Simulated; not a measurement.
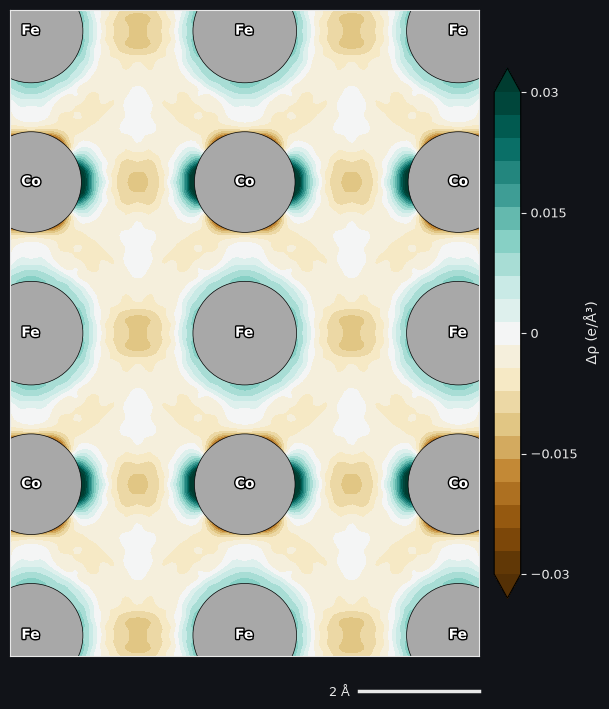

FeCo3. Difference of the valence pseudo-densities of two functionals at the same geometry, on the (101) plane of the calculation cell: PBE less r2SCAN.

Both computed with an electronic-structure code (plane waves, PAW), on the same k-point mesh. Grey discs cover the atomic cores.

What does the difference map show?

Answer. Against r2SCAN, PBE gives more density around Fe (+0.007 e/Å³ on average at 1.0 Å from the nucleus) and less density in the space between the atoms (−0.006 e/Å³ on average).

Of two timed runs behind this, the shorter took 42 s of wall time and the longer 98 s, on one thread of Intel Xeon Platinum 8488C (Sapphire Rapids). Shared hosts; development build.
